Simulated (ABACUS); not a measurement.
**Run report: PbTe, geometry relaxation (part 1 of 2)**

- system: PbTe (Fm-3m, 2 atoms in the cell)
- method: Kohn-Sham DFT of a periodic cell, B86bPBE, GBRV ultrasoft 1.5 PBE, no spin polarisation (ABACUS 3.10.1)

The structure derives from an entry of the Crystallography Open Database.

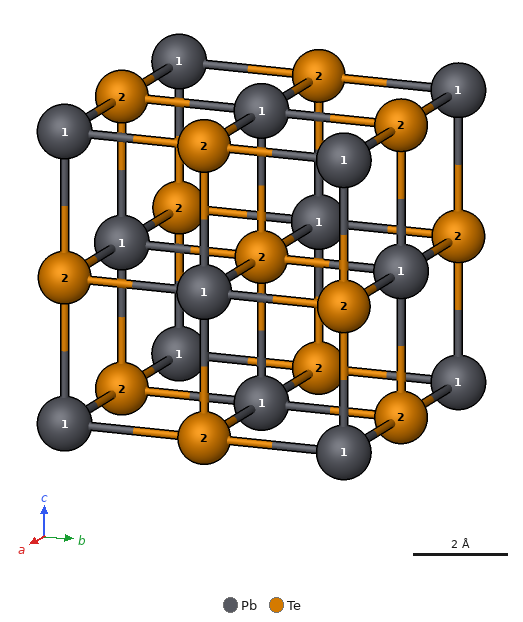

*The structure as given in the input (ball-and-stick view of the cell 4 times as large as that of the calculation, set on its symmetry axes, seen slightly off an axis; atoms are numbered from 1 in the order of the input).*

Near neighbours in the crystal (not all of them lie inside the picture): Pb has 6 Te at 3.23 Å; Te has 6 Pb at 3.23 Å.

Results in brief:

- outcome: converged
- space group (tolerance 0.01 Å): Fm-3m (225)
- electrons treated: 20
- free energy: −2597.8734 eV
- Fermi energy: 7.079 eV
- gap on the k-point mesh: 0.83 eV
- pressure: 0.01 GPa
- final volume: 71.37 Å³
- largest force (length of the vector) at the end: under 0.001 eV/Å
- final cell: a = 4.656 Å, b = 4.656 Å, c = 4.656 Å, α = 60.00°, β = 60.00°, γ = 60.00°
- hardware: 4 threads of Intel Xeon (Sapphire Rapids), 16 GiB of memory available, shared host

Remarks:

Spin–orbit coupling is left out, which matters for Pb.

Input:
```
INPUT_PARAMETERS
suffix              TePb
calculation         cell-relax
basis_type          pw
pseudo_dir          ./
symmetry            1
dft_functional      GGA_X_B86_MGC+GGA_C_PBE
ecutwfc             40
pseudo_rcut         10
nspin               1
nbands              14
ks_solver           dav
smearing_method     fd
smearing_sigma      0.00367493
scf_thr             1e-08
scf_nmax            100
mixing_type         broyden
mixing_beta         0.7
cal_force           1
cal_stress          1
ecutrho             320
relax_nmax          60
force_thr_ev        0.02
relax_method        cg
out_stru            1
stress_thr          0.5
kpar                4
```

File STRU:
```
ATOMIC_SPECIES
Pb 207.2000 pb_pbe_v1.uspp.F.UPF
Te 127.6000 te_pbe_v1.uspp.F.UPF

LATTICE_CONSTANT
8.6347709725

LATTICE_VECTORS
0.0000000000 0.7071067812 0.7071067812
0.7071067812 0.0000000000 0.7071067812
0.7071067812 0.7071067812 0.0000000000

ATOMIC_POSITIONS
Cartesian

Pb
0.0
1
0.0000000000 0.0000000000 0.0000000000 1 1 1

Te
0.0
1
0.7071067812 0.7071067812 0.7071067812 1 1 1
```

File KPT:
```
K_POINTS
0
Gamma
6 6 6 0 0 0
```

Launch command:
```bash
OMP_NUM_THREADS=1 mpirun -np 4 abacus > log
```

The program's output:
```
ABACUS v3.10.1

               Atomic-orbital Based Ab-initio Computation at UStc

 ------------------------------------------------------------------------------------

 READING GENERAL INFORMATION
                           global_out_dir = OUT.TePb/
                           global_in_card = INPUT
                               pseudo_dir = ./
                              orbital_dir =
                                    DSIZE = 4
                                    GSIZE = 1

 READING UNITCELL INFORMATION
                                    ntype = 2
                  lattice constant (Bohr) = 8.63477
              lattice constant (Angstrom) = 4.56932

 READING ATOM TYPE 1
                               atom label = Pb
                      L=0, number of zeta = 1
                      L=1, number of zeta = 1
                      L=2, number of zeta = 1
             number of atom for this type = 1

 READING ATOM TYPE 2
                               atom label = Te
                      L=0, number of zeta = 1
                      L=1, number of zeta = 1
                      L=2, number of zeta = 1
             number of atom for this type = 1

                        TOTAL ATOM NUMBER = 2
CARTESIAN COORDINATES ( UNIT =       8.634770972500 Bohr ).
    atom                   x                   y                   z     mag                  vx                  vy                  vz
tauc_Pb1            0.0000000000        0.0000000000        0.0000000000  0.0000        0.0000000000        0.0000000000        0.0000000000
tauc_Te1            0.7071067812        0.7071067812        0.7071067812  0.0000        0.0000000000        0.0000000000        0.0000000000

                          Volume (Bohr^3) = 455.237
                             Volume (A^3) = 67.4591

 Lattice vectors: (Cartesian coordinate: in unit of a_0)
                   +0           +0.707107           +0.707107
            +0.707107                  +0           +0.707107
            +0.707107           +0.707107                  +0
 Reciprocal vectors: (Cartesian coordinate: in unit of 2 pi/a_0)
            -0.707107           +0.707107           +0.707107
            +0.707107           -0.707107           +0.707107
            +0.707107           +0.707107           -0.707107
 The esolver type has been set to : ksdft_pw

                PAO radial cut off (Bohr) = 10

 Read in pseudopotential file is pb_pbe_v1.uspp.F.UPF
                     pseudopotential type = US
          exchange-correlation functional = PBE
                 nonlocal core correction = 1
                        valence electrons = 14
                                     lmax = 2
                           number of zeta = 3
                     number of projectors = 6
                           L of projector = 0
                           L of projector = 0
                           L of projector = 1
                           L of projector = 1
                           L of projector = 2
                           L of projector = 2
 XC functional updated to : GGA_X_B86_MGC+GGA_C_PBE
          exchange-correlation functional = GGA_X_B86_MGC+GGA_C_PBE
                PAO radial cut off (Bohr) = 10

 Read in pseudopotential file is te_pbe_v1.uspp.F.UPF
                     pseudopotential type = US
          exchange-correlation functional = PBE
                 nonlocal core correction = 1
                        valence electrons = 6
                                     lmax = 2
                           number of zeta = 2
                     number of projectors = 5
                           L of projector = 0
                           L of projector = 0
                           L of projector = 1
                           L of projector = 1
                           L of projector = 2
 XC functional updated to : GGA_X_B86_MGC+GGA_C_PBE
          exchange-correlation functional = GGA_X_B86_MGC+GGA_C_PBE
     initial pseudo atomic orbital number = 13

 SETUP THE ELECTRONS NUMBER
            electron number of element Pb = 14
      total electron number of element Pb = 14
            electron number of element Te = 6
      total electron number of element Te = 6
            AUTOSET number of electrons:  = 20
                           occupied bands = 10
                                   NBANDS = 14
                                   NLOCAL = 18

%%%%%%%%%%%%%%%%%%%%%%%%%%%%%%%%%%%%%%%%%%%%%%%%%%%%%%%%%%%%%%%%%%%%%%%%%%%%%%%%%%%%%%%%%%%%%%%%%%%%%%%%%%
 Warning: the number of valence electrons in pseudopotential > 4 for Pb: [Xe] 4f14 5d10 6s2 6p2
 Pseudopotentials with additional electrons can yield (more) accurate outcomes, but may be less efficient.
 If you're confident that your chosen pseudopotential is appropriate, you can safely ignore this warning.
%%%%%%%%%%%%%%%%%%%%%%%%%%%%%%%%%%%%%%%%%%%%%%%%%%%%%%%%%%%%%%%%%%%%%%%%%%%%%%%%%%%%%%%%%%%%%%%%%%%%%%%%%%

 SETUP THE PLANE WAVE BASIS
 energy cutoff for charge/potential (unit:Ry) = 160
            fft grid for charge/potential = [ 36, 36, 36 ]
                        fft grid division = [ 1, 1, 1 ]
        big fft grid for charge/potential = [ 50, 50, 50 ]
                                     nbxx = 125000
                                     nrxx = 46656

 SETUP PLANE WAVES FOR CHARGE/POTENTIAL
                    number of plane waves = 15593
                         number of sticks = 823

 PARALLEL PW FOR CHARGE/POTENTIAL
     PROC   COLUMNS(POT)             PW
        1            823          15593
 --------------- sum -------------------
        1            823          15593
                            number of |g| = 204
                                  max |g| = 301.5
                                  min |g| = 0

 energy cutoff for dense charge/potential (unit:Ry) = 320
      fft grid for dense charge/potential = [ 50, 50, 50 ]
                                     nrxx = 125000

 SETUP PLANE WAVES FOR dense CHARGE/POTENTIAL
                    number of plane waves = 44039
                         number of sticks = 1651

 PARALLEL PW FOR dense CHARGE/POTENTIAL
     PROC   COLUMNS(POT)             PW
        1           1651          44039
 --------------- sum -------------------
        1           1651          44039
                            number of |g| = 406
                                  max |g| = 604
                                  min |g| = 0

----------- Double Check Mixing Parameters Begin ------------
mixing_type: broyden
mixing_beta: 0.7
mixing_gg0: 1
mixing_gg0_min: 0.1
mixing_ndim: 8
----------- Double Check Mixing Parameters End ------------

 LATTICE VECTORS: (CARTESIAN COORDINATE: IN UNIT OF A0)
                   +0           +0.707107           +0.707107
            +0.707107                  +0           +0.707107
            +0.707107           +0.707107                  +0
                       right hand lattice = 1
                                   NORM_A = 1
                                   NORM_B = 1
                                   NORM_C = 1
                           ALPHA (DEGREE) = 60
                           BETA  (DEGREE) = 60
                           GAMMA (DEGREE) = 60

 The lattice vectors have been changed (STRU_SIMPLE.cif)

(for optimal symmetric configuration:)
                             BRAVAIS TYPE = 3
                     BRAVAIS LATTICE NAME = 03. Cubic F (face-centered)
                                    ibrav = 3
                                    IBRAV = 3
                                  BRAVAIS = FACE CENTERED CUBIC
                       LATTICE CONSTANT A = 1.41421
Original cell was already a primitive cell.
                        ROTATION MATRICES = 48
              PURE POINT GROUP OPERATIONS = 48
                   SPACE GROUP OPERATIONS = 48
                              POINT GROUP = O_h
               POINT GROUP IN SPACE GROUP = O_h

 SETUP K-POINTS
                                    nspin = 1
                   Input type of k points = Monkhorst-Pack(Gamma)
                                   nkstot = 216
                       right hand lattice = 1
(for reciprocal lattice: )
                             BRAVAIS TYPE = 2
                     BRAVAIS LATTICE NAME = 02. Cubic I (body-centered)
                                    ibrav = 2
                       right hand lattice = 1
(for k-lattice: )
                             BRAVAIS TYPE = 2
                     BRAVAIS LATTICE NAME = 02. Cubic I (body-centered)
                                    ibrav = 2
                       right hand lattice = 1
                        ROTATION MATRICES = 48
                               nkstot_ibz = 16
K-POINTS REDUCTION ACCORDING TO SYMMETRY
     IBZ    DIRECT_X    DIRECT_Y    DIRECT_Z  WEIGHT  ibz2bz
       1  0.00000000  0.00000000  0.00000000  0.0046       0
       2  0.16666667  0.16666667  0.16666667  0.0370       1
       3  0.33333333  0.33333333  0.33333333  0.0370       2
       4  0.50000000  0.50000000  0.50000000  0.0185       3
       5  0.16666667  0.16666667  0.00000000  0.0278       7
       6  0.33333333  0.33333333  0.16666667  0.1111       8
       7  0.50000000  0.50000000  0.33333333  0.1111       9
       8  0.50000000  0.33333333  0.33333333  0.1111      10
       9  0.33333333  0.16666667  0.16666667  0.0556      11
      10  0.33333333  0.33333333  0.00000000  0.0278      14
      11  0.50000000  0.50000000  0.16666667  0.1111      15
      12 -0.33333333  0.33333333  0.33333333  0.0556      16
      13  0.50000000  0.50000000  0.00000000  0.0139      21
      14  0.50000000  0.33333333  0.16666667  0.1111      51
      15  0.50000000  0.33333333 -0.33333333  0.1111      52
      16  0.50000000  0.33333333 -0.16666667  0.0556      58

                               nkstot now = 16
[... K-POINTS DIRECT COORDINATES: 16 rows ...]

           k-point number in this process = 4
       minimum distributed K point number = 4
[... stars of the k points ...]

[... K-POINTS CARTESIAN COORDINATES: 4 rows ...]

[... K-POINTS DIRECT COORDINATES: 4 rows ...]

 SETUP PLANE WAVES FOR WAVE FUNCTIONS
     energy cutoff for wavefunc (unit:Ry) = 40
              fft grid for wave functions = [ 36, 36, 36 ]
                    number of plane waves = 2421
                         number of sticks = 241

 PARALLEL PW FOR WAVE FUNCTIONS
     PROC   COLUMNS(POT)             PW
        1            241           2421
 --------------- sum -------------------
        1            241           2421

 SETUP NONLOCAL PSEUDOPOTENTIALS IN PLANE WAVE BASIS
 Pb non-local projectors:
 projector 1 L=0
 projector 2 L=0
 projector 3 L=1
 projector 4 L=1
 projector 5 L=2
 projector 6 L=2
 Te non-local projectors:
 projector 1 L=0
 projector 2 L=0
 projector 3 L=1
 projector 4 L=1
 projector 5 L=2
      TOTAL NUMBER OF NONLOCAL PROJECTORS = 31

 Init Non-Local PseudoPotential table :
 Init Non-Local-Pseudopotential done.

                                     npwx = 1946

 Make real space PAO into reciprocal space.
       max mesh points in Pseudopotential = 789
     dq(describe PAO in reciprocal space) = 0.01
                                    max q = 1272

 number of pseudo atomic orbitals for Pb is 3
WARNING: norm of atomic wavefunction # 3 of atomic type Pb is 0.999412, renormalized

 number of pseudo atomic orbitals for Te is 2
WARNING: norm of atomic wavefunction # 2 of atomic type Te is 0.999973, renormalized

 -------------------------------------------
 STEP OF RELAXATION : 1
 -------------------------------------------
                                 init_chg = atomic

 PW ALGORITHM --------------- ION=   1  ELEC=   1--------------------------------

 Notice: Threshold on eigenvalues was too large.
 hsover_error=0.2 > DRHO=0.0357079
 Origin diag ethr = 0.01
 New diag ethr = 0.00017854

 Density error is 0.0350639292551
                          Error Threshold = 0.000178539542709
----------------------------------------------------------
     Energy           Rydberg                 eV
----------------------------------------------------------
 E_KohnSham     -190.9287181257      -2597.7184783457
 E_Harris       -191.7970065180      -2609.5321479885
 E_Fermi        0.5692212372         7.7446522481
----------------------------------------------------------

 PW ALGORITHM --------------- ION=   1  ELEC=   2--------------------------------

 Density error is 0.00259845009821
                          Error Threshold = 0.000175319646275
----------------------------------------------------------
     Energy           Rydberg                 eV
----------------------------------------------------------
 E_KohnSham     -190.9373614031      -2597.8360761676
 E_Harris       -190.6866226090      -2594.4245998584
 E_Fermi        0.5762127606         7.8397768045
----------------------------------------------------------

 PW ALGORITHM --------------- ION=   1  ELEC=   3--------------------------------

 Density error is 0.000188168025318
                          Error Threshold = 1.29922504911e-05
----------------------------------------------------------
     Energy           Rydberg                 eV
----------------------------------------------------------
 E_KohnSham     -190.9379695329      -2597.8443501982
 E_Harris       -190.9639609522      -2598.1979815989
 E_Fermi        0.5754053194         7.8287910040
----------------------------------------------------------

 PW ALGORITHM --------------- ION=   1  ELEC=   4--------------------------------

 Density error is 1.85200715522e-06
                          Error Threshold = 9.4084012659e-07
----------------------------------------------------------
     Energy           Rydberg                 eV
```
